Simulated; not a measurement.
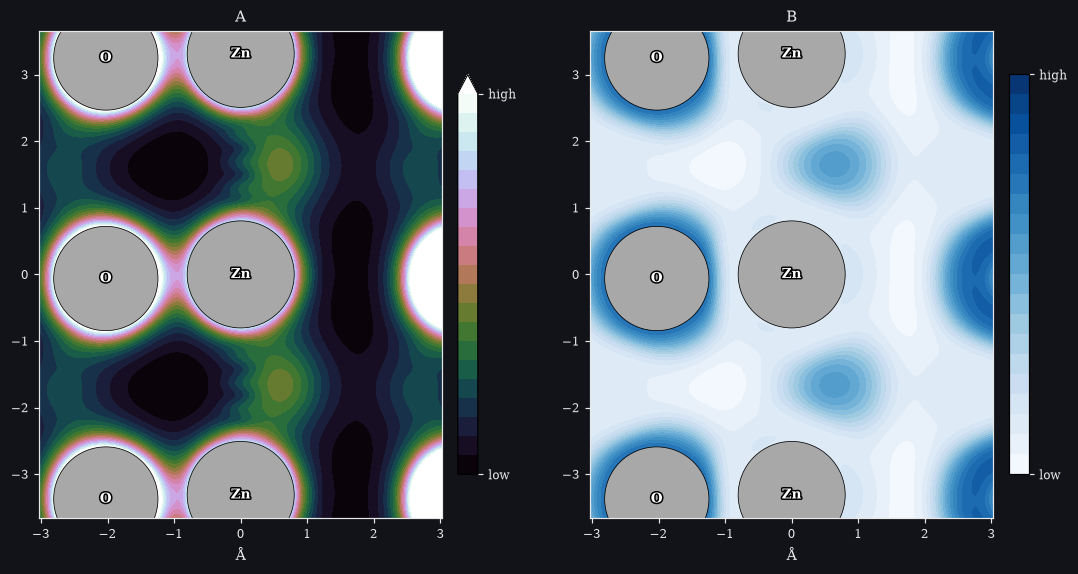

ZnO: 2 fields on the (100) plane of the conventional cell, with unlabelled colour scales. Grey discs cover the atomic cores.

Space group P2₁; changed on purpose from its base cell (mode 4 frozen in at -0.066 Å, equal normal strain along x, y and z +0.0250); computed pressure about −9 GPa in this cell; PAW files of the earlier set (soft_1).

The calculation used DFT PBEsol, scalar-relativistic, plane waves, PAW.

```yaml
crystal:
  lattice:
    - [3.31171, 0.00000, 0.00000]
    - [0.00000, 0.00000, -5.34575]
    - [-1.65585, 2.86802, 0.00000]
  atoms:
    - { symbol: Zn, position: [0.31306, 0.99842, 0.66667] }
    - { symbol: Zn, position: [0.68694, 0.49842, 0.33333] }
    - { symbol: O, position: [0.35017, 0.61948, 0.66667] }
    - { symbol: O, position: [0.64983, 0.11948, 0.33333] }
```

### Match the panels to the quantities (electron localisation function and valence pseudo-density).

Panel A: valence pseudo-density. Panel B: electron localisation function. From the grid: Zn–O (2.03 Å): the density is about 0.56 e/Å³ at the midpoint; the ELF peaks at about 0.85 in the valence shell of O, 0.6 Å from its nucleus, and is about 0.20 at the midpoint (no shared electron pair shows on this line).

Time and hardware: the PBEsol single point behind this (4 atoms in its input) took 16 s on one thread of Intel Xeon 6975P-C (Granite Rapids), with a peak memory of 0.56 GiB. Command: `dft run input.yaml --threads 1 --pin off --max-ram 2048MiB --backend cpu --events-out ev --progress --plain --runs-dir out`. The host was shared, so the time is rough. The program was a development build.
